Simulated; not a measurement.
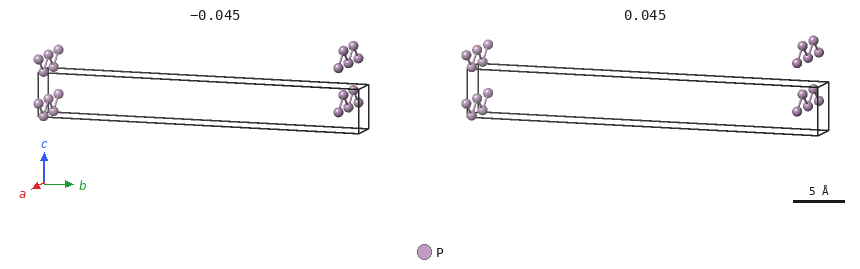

A crystal of P (set up in Pmna), under equal strain along all axes (cell held, atoms relaxed), with energies (extrapolated to zero smearing) counted from the relaxed crystal, which is the row at zero. The picture shows the first and the last member. Style: ball-and-stick. Shown: the cell of the calculation, repeated 2 × 1 × 2 with one cell outlined, slightly off an axis.

Computed with an electronic-structure code: DFT r2SCAN, scalar-relativistic, plane waves, PAW. Settings: plane-wave cutoff 500 eV; k-point mesh 8 × 1 × 6; occupations gaussian; smearing width 0.02 eV; no spin polarisation; atoms relaxed in a fixed cell; force threshold 0.008 eV/Å.

| strain | energy (meV/atom) | a (Å) | b (Å) | c (Å) | band gap (eV) |
| --- | --- | --- | --- | --- | --- |
| −0.045 | 49.67 | 3.142 | 33.290 | 4.428 | 0.56 |
| −0.03 | ? | ? | ? | ? | ? |
| −0.015 | 5.10 | 3.241 | 34.336 | 4.567 | 0.93 |
| 0.0 | 0.00 | 3.290 | 34.859 | 4.636 | 1.09 |
| 0.015 | 4.72 | 3.340 | 35.381 | 4.706 | 1.24 |
| 0.03 | 18.16 | 3.389 | 35.904 | 4.775 | 1.39 |
| 0.045 | 39.27 | 3.439 | 36.427 | 4.845 | 1.27 |

> Fill in the missing row.

A parabola through three neighbouring rows (−0.045, −0.015, 0.0) gives, with Lagrange weights, (0.3333)(49.67) + (1.0000)(5.10) + (−0.3333)(0.00) = 21.66 meV/atom. The calculation gives 21.21 meV/atom (a = 3.192 Å, b = 33.813 Å, c = 4.497 Å). The estimate is 0.45 meV/atom too high. For the gap a parabola through the rows −0.045, −0.015, 0.0 gives 0.75 eV, and the calculation 0.75 eV (semilocal gaps, lower than measured ones as a rule). From the first member to the last: P–P 2.163 → 2.254 Å, P–P 2.242 → 2.255 Å.

The whole series:

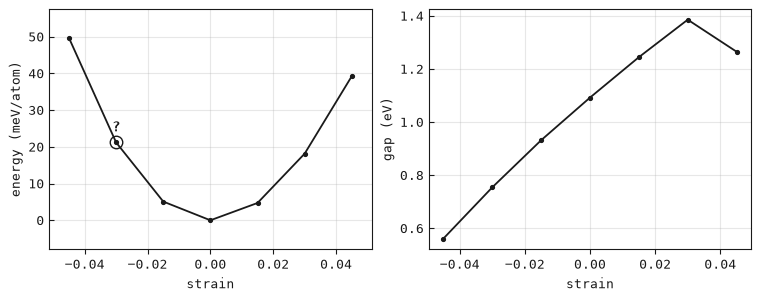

Limits of the set-up: without a dispersion correction the spacing of layers or molecules that only dispersion holds together is unreliable.

Wall times with 4 atoms in the input, where recorded: r2SCAN single point, 20 s; r2SCAN relaxation (6 runs), 89 s to 1.8 min each. They ran on one thread of Arm Neoverse V2. Launch command: `dft run input.yaml --threads 1 --pin off --max-ram 2560MiB --backend cpu --events-out ev --progress --plain --runs-dir out`. The times give a sense of scale, and aren't a controlled comparison. The hosts were shared, so the times are rough. The program was a development build.
